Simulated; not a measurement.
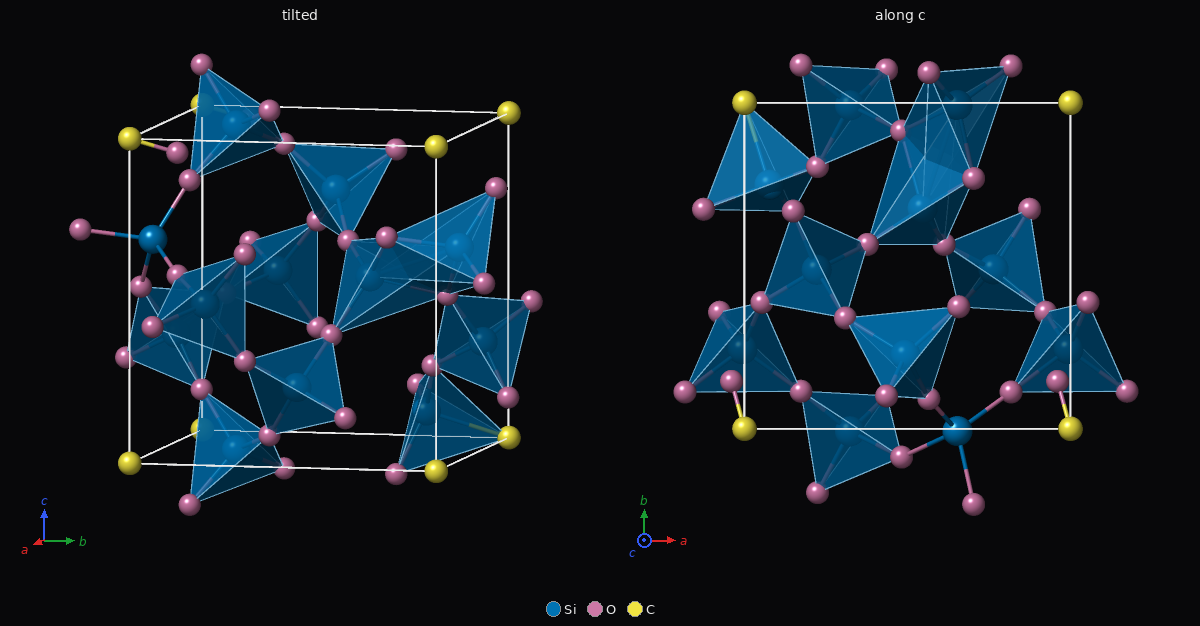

A polyhedral rendering, viewed slightly off an axis and along the c axis. The wireframe shows the simulation cell. A few atoms beyond the faces are included. Cell: a = 7.108 Å, b = 7.108 Å, c = 7.372 Å, α = 90.00°, β = 90.00°, γ = 90.00°.

The structure is one of Si8CO16. Apart from translations it has no symmetry (space group P1). One cell contains 8 Si, 1 C, 16 O, 25 atoms in all. Around each C lies one Si and one O in a nearly linear arrangement (about 2.0 Å to Si, 1.1 Å to O). The bonds build a three-dimensional framework.

It goes back to a structure listed in the Materials Project, repeated into a supercell with a point defect put in. The atoms were relaxed in a fixed cell with the program, DFT PBE, scalar-relativistic, plane waves, PAW.

Cost: the PBE relaxation behind this (25 atoms in its input) took 48 s on 4 threads of Intel Xeon 6975P-C (Granite Rapids), with a peak memory of 1.1 GiB. The host was shared, and the program was a development build.
